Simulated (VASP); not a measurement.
HfTe2: geometry relaxation (part 1 of 2)

System: HfTe2 (P-3m1, 3 atoms in the cell).
Method: Kohn-Sham DFT of a periodic cell, PBE, VASP PAW PBE potentials, minimal, no spin polarisation (VASP 6.6.1).

The structure derives from a Materials Project entry.

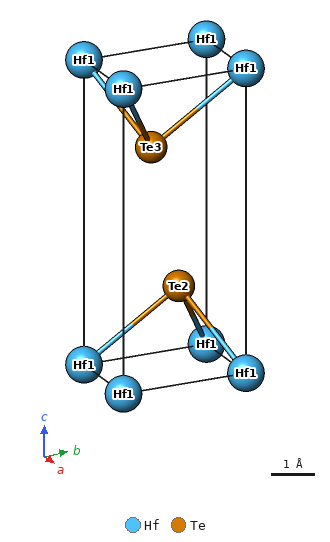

*The input geometry (ball-and-stick view of the cell of the calculation, seen slightly off an axis; atoms are numbered from 1 in the order of the input).*

Near neighbours in the crystal (not all of them lie inside the picture): Hf has 6 Te at 2.89 Å; Te has 3 Hf at 2.89 Å.

### INCAR
```
SYSTEM = HfTe2
PREC = Accurate
ENCUT = 300
EDIFF = 1E-7
ISMEAR = 1
SIGMA = 0.1
LREAL = .False.
LASPH = .True.
NELM = 80
ALGO = Normal
ISIF = 3
LWAVE = .False.
LCHARG = .False.
GGA = PE
IBRION = 2
NSW = 90
EDIFFG = -0.005
```

### KPOINTS
```
regular mesh
0
Gamma
  6 6 3
  0 0 0
```

### POSCAR
```
HfTe2                                   
1.0
    3.9519744445      0.0000000000     -0.0000000000
   -1.9759872223      3.4225102641      0.0000000000
   -0.0000000000      0.0000000000      7.2444361208
  Hf              Te            
     1     2
Direct
     0.0000000000000000    0.0000000000000000    0.0000000000000000
     0.3333333300000021    0.6666666699999979    0.2450488791389190
     0.6666666699999979    0.3333333300000021    0.7549511208610808
```

Machine: 1 thread of Intel Xeon (Sapphire Rapids), 64 GiB of memory available, shared host.

Command:
```bash
cat potpaw_PBE.64/Hf/POTCAR potpaw_PBE.64/Te/POTCAR > POTCAR
mpirun -np 1 vasp_std > vasp.out
```

### OSZICAR
```
N       E                     dE             d eps       ncg     rms          rms(c)
DAV:   1     0.441983816646E+02    0.44198E+02   -0.41142E+03   408   0.666E+02
DAV:   2    -0.160220744115E+02   -0.60220E+02   -0.56660E+02   588   0.134E+02
DAV:   3    -0.196253084326E+02   -0.36032E+01   -0.35577E+01   536   0.352E+01
DAV:   4    -0.197155704928E+02   -0.90262E-01   -0.89983E-01   564   0.643E+00
DAV:   5    -0.197177851622E+02   -0.22147E-02   -0.22140E-02   552   0.931E-01    0.110E+01
DAV:   6    -0.188372152039E+02    0.88057E+00   -0.24325E+00   464   0.720E+00    0.681E+00
DAV:   7    -0.187204076484E+02    0.11681E+00   -0.39273E-01   476   0.379E+00    0.212E+00
DAV:   8    -0.187035709706E+02    0.16837E-01   -0.60798E-02   524   0.143E+00    0.619E-01
DAV:   9    -0.187028676463E+02    0.70332E-03   -0.67206E-03   600   0.499E-01    0.368E-01
DAV:  10    -0.187028533923E+02    0.14254E-04   -0.71400E-04   596   0.150E-01    0.154E-01
DAV:  11    -0.187029716026E+02   -0.11821E-03   -0.22649E-04   504   0.107E-01    0.199E-02
DAV:  12    -0.187029811916E+02   -0.95889E-05   -0.35105E-05   512   0.375E-02    0.174E-02
DAV:  13    -0.187029859683E+02   -0.47768E-05   -0.73383E-06   492   0.178E-02    0.752E-03
DAV:  14    -0.187029867557E+02   -0.78732E-06   -0.47814E-07   524   0.426E-03    0.945E-04
DAV:  15    -0.187029868375E+02   -0.81826E-07   -0.27460E-07   480   0.338E-03
   1 F= -.18702987E+02 E0= -.18702678E+02  d E =-.187030E+02
       N       E                     dE             d eps       ncg     rms          rms(c)
DAV:   1    -0.187030284811E+02   -0.41725E-04   -0.76468E-04   428   0.158E-01    0.365E-02
DAV:   2    -0.187030017658E+02    0.26715E-04   -0.66426E-05   592   0.491E-02    0.188E-02
DAV:   3    -0.187029980421E+02    0.37237E-05   -0.10149E-05   472   0.178E-02    0.823E-03
DAV:   4    -0.187029969477E+02    0.10944E-05   -0.32714E-06   548   0.942E-03    0.491E-03
DAV:   5    -0.187029969704E+02   -0.22752E-07   -0.25978E-07   424   0.302E-03
   2 F= -.18702997E+02 E0= -.18702690E+02  d E =-.101330E-04
       N       E                     dE             d eps       ncg     rms          rms(c)
DAV:   1    -0.187029977584E+02   -0.81073E-06   -0.90405E-06   424   0.169E-02    0.345E-03
DAV:   2    -0.187029974521E+02    0.30628E-06   -0.82222E-07   560   0.552E-03    0.222E-03
DAV:   3    -0.187029973182E+02    0.13393E-06   -0.10213E-07   260   0.192E-03    0.896E-04
DAV:   4    -0.187029971830E+02    0.13520E-06   -0.45557E-08   240   0.123E-03    0.404E-04
DAV:   5    -0.187029971573E+02    0.25689E-07   -0.69922E-09   240   0.569E-04
   3 F= -.18702997E+02 E0= -.18702690E+02  d E =-.103198E-04
       N       E                     dE             d eps       ncg     rms          rms(c)
DAV:   1    -0.187029975018E+02   -0.31878E-06   -0.55361E-06   424   0.135E-02    0.315E-03
DAV:   2    -0.187029972883E+02    0.21351E-06   -0.47073E-07   500   0.417E-03    0.154E-03
DAV:   3    -0.187029971834E+02    0.10485E-06   -0.74228E-08   228   0.160E-03    0.694E-04
DAV:   4    -0.187029970913E+02    0.92179E-07   -0.31476E-08   228   0.103E-03
   4 F= -.18702997E+02 E0= -.18702690E+02  d E =-.102538E-04
       N       E                     dE             d eps       ncg     rms          rms(c)
DAV:   1    -0.187030043062E+02   -0.71227E-05   -0.20736E-04   424   0.922E-02    0.770E-03
DAV:   2    -0.187030014935E+02    0.28127E-05   -0.88712E-06   516   0.193E-02    0.451E-03
DAV:   3    -0.187030005856E+02    0.90791E-06   -0.12872E-06   516   0.709E-03    0.243E-03
DAV:   4    -0.187030002518E+02    0.33378E-06   -0.37637E-07   448   0.357E-03    0.977E-04
DAV:   5    -0.187030001825E+02    0.69265E-07   -0.54660E-08   224   0.146E-03
   5 F= -.18703000E+02 E0= -.18702696E+02  d E =-.309127E-05
```

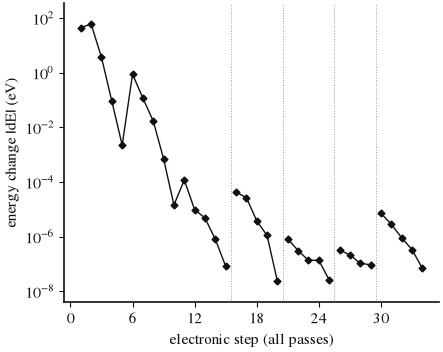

*Convergence of the self-consistent field: energy change |dE| against the electronic step. Each stretch between dotted lines is the SCF of one geometry step of a relaxation.*

The 5 ionic steps take 4 to 15 electronic steps each. The density is held fixed in the first few steps, and dE rises again when its update begins.

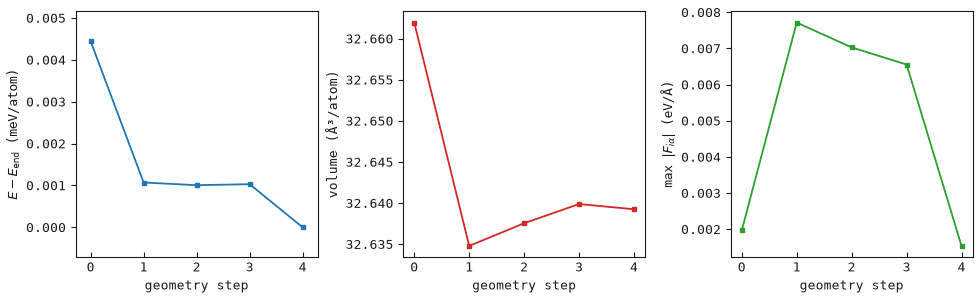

*Progress of the relaxation, step by step (steps are counted from 0).*

No atom moves by more than 0.005 Å relative to the cell. The energy falls by next to nothing (0.0 meV per atom) in 4 geometry steps. Largest force component: 0.002 eV/Å at the start, 0.0015 eV/Å at the end.

### Parts of OUTCAR
```
SYSTEM = HfTe2
   PREC = Accurate
   ENCUT = 300
   EDIFF = 1E-7
   ISMEAR = 1
   LREAL = .False.
   LASPH = .True.
   NELM = 80
   ISIF = 3
   GGA = PE
   IBRION = 2
   NSW = 90
   EDIFFG = -0.005

 ion  position               nearest neighbor table
   1  0.000  0.000  0.000-   2 2.89   3 2.89   3 2.89   2 2.89   3 2.89   2 2.89
   2  0.333  0.667  0.245-   1 2.89   1 2.89   1 2.89
   3  0.667  0.333  0.755-   1 2.89   1 2.89   1 2.89

  LATTYP: Found a hexagonal cell.
 ALAT       =     3.9519744445
 C/A-ratio  =     1.8331181597

  Lattice vectors:

 A1 = (   3.9519744445,   0.0000000000,   0.0000000000)
 A2 = (  -1.9759872223,   3.4225102641,   0.0000000000)
 A3 = (   0.0000000000,   0.0000000000,   7.2444361208)

Analysis of symmetry for initial positions (statically):
=====================================================================
 Subroutine PRICEL returns:
 Original cell was already a primitive cell.

 Routine SETGRP: Setting up the symmetry group for a
 hexagonal supercell.

 Subroutine GETGRP returns: Found 12 space group operations
 (whereof 12 operations were pure point group operations)
 out of a pool of 24 trial point group operations.

The static configuration has the point symmetry D_3d.

Analysis of symmetry for dynamics (positions and initial velocities):
=====================================================================
 Subroutine PRICEL returns:
 Original cell was already a primitive cell.

 Routine SETGRP: Setting up the symmetry group for a
 hexagonal supercell.

 Subroutine GETGRP returns: Found 12 space group operations
 (whereof 12 operations were pure point group operations)
 out of a pool of 24 trial point group operations.

The dynamic configuration has the point symmetry D_3d.

 Subroutine INISYM returns: Found 12 space group operations
 (whereof 12 operations are pure point group operations),
 and found     1 'primitive' translations

----------------------------------------------------------------------------------------

                                     Primitive cell

  volume of cell :      97.9859

  direct lattice vectors                    reciprocal lattice vectors
     3.951974444  0.000000000  0.000000000     0.253038074  0.146091600  0.000000000
    -1.975987222  3.422510264  0.000000000     0.000000000  0.292183200  0.000000000
     0.000000000  0.000000000  7.244436121     0.000000000  0.000000000  0.138036968

  length of vectors
     3.951974444  3.951974445  7.244436121     0.292183200  0.292183200  0.138036968

  position of ions in fractional coordinates (direct lattice)
     0.000000000  0.000000000  0.000000000
     0.333333330  0.666666670  0.245048879
     0.666666670  0.333333330  0.754951121

  ion indices of the primitive-cell ions
   primitive index   ion index
                 1           1
                 2           2
                 3           3

----------------------------------------------------------------------------------------

 KPOINTS: regular mesh

Automatic generation of k-mesh.
 Grid dimensions read from file:
 generate k-points for:    6    6    3

 Generating k-lattice:

  Cartesian coordinates                     Fractional coordinates (reciprocal lattice)
     0.042173012  0.024348600  0.000000000     0.166666667 -0.000000000  0.000000000
     0.000000000  0.048697200  0.000000000     0.000000000  0.166666667  0.000000000
     0.000000000  0.000000000  0.046012323     0.000000000  0.000000000  0.333333333

  Length of vectors
     0.048697200  0.048697200  0.046012323

  Shift w.r.t. Gamma in fractional coordinates (k-lattice)
     0.000000000  0.000000000  0.000000000

 Subroutine IBZKPT returns following result:
 ===========================================

 Found     17 irreducible k-points:

 Following reciprocal coordinates:
            Coordinates               Weight
  0.000000  0.000000  0.000000      1.000000
  0.166667 -0.000000  0.000000      6.000000
  0.333333 -0.000000  0.000000      6.000000
  0.500000 -0.000000  0.000000      3.000000
  0.166667  0.166667  0.000000      6.000000
  0.333333  0.166667  0.000000     12.000000
  0.333333  0.333333  0.000000      2.000000
  0.000000  0.000000  0.333333      2.000000
  0.166667 -0.000000  0.333333      6.000000
  0.000000  0.166667  0.333333      6.000000
  0.333333 -0.000000  0.333333      6.000000
  0.000000  0.333333  0.333333      6.000000
  0.500000 -0.000000  0.333333      6.000000
  0.166667  0.166667  0.333333     12.000000
  0.333333  0.166667  0.333333     12.000000
 -0.166667  0.500000  0.333333     12.000000
  0.333333  0.333333  0.333333      4.000000
   k-points           NKPTS =     17   k-points in BZ     NKDIM =     17   number of bands    NBANDS=     12
   number of dos      NEDOS =    301   number of ions     NIONS =      3
   total plane-waves  NPLWV =  24192
   dimension x,y,z NGX =    24 NGY =   24 NGZ =   42
   dimension x,y,z NGXF=    48 NGYF=   48 NGZF=   84
   ions per type =               1   2
   NGX,Y,Z   is equivalent  to a cutoff of  10.10, 10.10,  9.64 a.u.
   NGXF,Y,Z  is equivalent  to a cutoff of  20.19, 20.19, 19.28 a.u.
 SYSTEM =  HfTe2
   PREC   = accura    normal or accurate (medium, high low for compatibility)
   ISTART =      0    job   : 0-new  1-cont  2-samecut
   ICHARG =      2    charge: 1-file 2-atom 10-const
   ISPIN  =      1    spin polarized calculation?
   LNONCOLLINEAR =      F non collinear calculations
   LSORBIT =      F    spin-orbit coupling
   LASPH  =      T    aspherical Exc in radial PAW
   ENCUT  =  300.0 eV  22.05 Ry    4.70 a.u.   5.58  5.58 10.23*2*pi/ulx,y,z
   NELM   =     80;   NELMIN=  2; NELMDL= -5     # of ELM steps
   EDIFF  = 0.1E-06   stopping-criterion for ELM
   LREAL  =      F    real-space projection
   EDIFFG = -.5E-02   stopping-criterion for IOM
   NSW    =     90    number of steps for IOM
   IBRION =      2    ionic relax: 0-MD 1-quasi-New 2-CG
   NFREE  =      1    steps in history (QN), initial steepest desc. (CG)
   ISIF   =      3    stress and relaxation
   ISYM   =      2    0-nonsym 1-usesym 2-fastsym
   POTIM  = 0.5000    time-step for ionic-motion
   TEBEG  =    0.0;   TEEND  =   0.0 temperature during run
   PSTRESS=    0.0 pullay stress
   NELECT =      16.0000    total number of electrons
   NUPDOWN=      -1.0000    fix difference up-down
   EMIN   =  10.00;   EMAX   =-10.00  energy-range for DOS
   EFERMI =   0.00;   METHOD = LEGACY
   ISMEAR =     1;   SIGMA  =   0.10  broadening in eV -4-tet -1-fermi 0-gaus
   EFERMI_NEDOS =   21; number of points for ismear=-14 and -15
   IALGO  =     38    algorithm
   IMIX   =      4    mixing-type and parameters
     AMIX     =   0.40;   BMIX     =  1.00
     AMIX_MAG =   1.60;   BMIX_MAG =  1.00
  volume/ion in A,a.u.               =      32.66       220.41
  Fermi-wavevector in a.u.,A,eV,Ry     =   0.894802  1.690931 10.893788  0.800671
  Thomas-Fermi vector in A             =   2.017053
   LORBIT       =      0    0 simple, 1 ext, 2 COOP (PROOUT), +10 PAW based schemes
   GGA     = PE    functional components
   LHFCALC =     F    Hartree Fock is set to
   AEXX    =    0.0000 exact exchange contribution
   IVDW    =     0    specifies the selected vdW correction
   LEPSILON=     F    determine dielectric tensor
   LRPA    =     F    only Hartree local field effects (RPA)
 conjugate gradient relaxation of ions
 non-spin polarized calculation
 Methfessel and Paxton  Order N= 1 SIGMA  =   0.10
  energy-cutoff  :      300.00
  volume of cell :       97.99
 maximum number of plane-waves:      1185
 NGX is ok and might be reduce to    24
   NGX = 11   NGY = 11   NGZ = 21

--------------------------------------- Ionic step        1  -------------------------------------------

 number of electron      15.9999999 magnetization

 Free energy of the ion-electron system (eV)
  ---------------------------------------------------
  ext. energy  EPLUGINS =         0.00000000
  ---------------------------------------------------
  free energy    TOTEN  =       -18.70298684 eV

  energy without entropy =      -18.70206182  energy(sigma->0) =      -18.70267850

------------------------ aborting loop because EDIFF is reached ----------------------------------------

  FORCE on cell =-STRESS in cart. coord.  units (eV):
  Direction    XX          YY          ZZ          XY          YZ          ZX
  --------------------------------------------------------------------------------------
  -------------------------------------------------------------------------------------
  Total       -0.0256147     -0.0256147     -0.0005071      0.0000000      0.0000000     -0.0000000
  in kB       -0.4188288     -0.4188288     -0.0082908      0.0000000      0.0000000     -0.0000000
  external PRESSURE =      -0.2819828 kB  Pullay stress =       0.0000000 kB

 VOLUME and BASIS-vectors are now :
 -----------------------------------------------------------------------------
  energy-cutoff  :      300.00
  volume of cell :       97.99
      direct lattice vectors                 reciprocal lattice vectors
     3.951974444  0.000000000  0.000000000     0.253038074  0.146091600  0.000000000
    -1.975987222  3.422510264  0.000000000     0.000000000  0.292183200  0.000000000
     0.000000000  0.000000000  7.244436121     0.000000000  0.000000000  0.138036968

 POSITION                                       TOTAL-FORCE (eV/Angst)
```

Run time: the PBE cell relaxation behind this (3 atoms in its input) took 21 s (wall time) on one MPI rank of Intel Xeon Platinum 8488C (Sapphire Rapids). The machine was shared, so the time is rough.
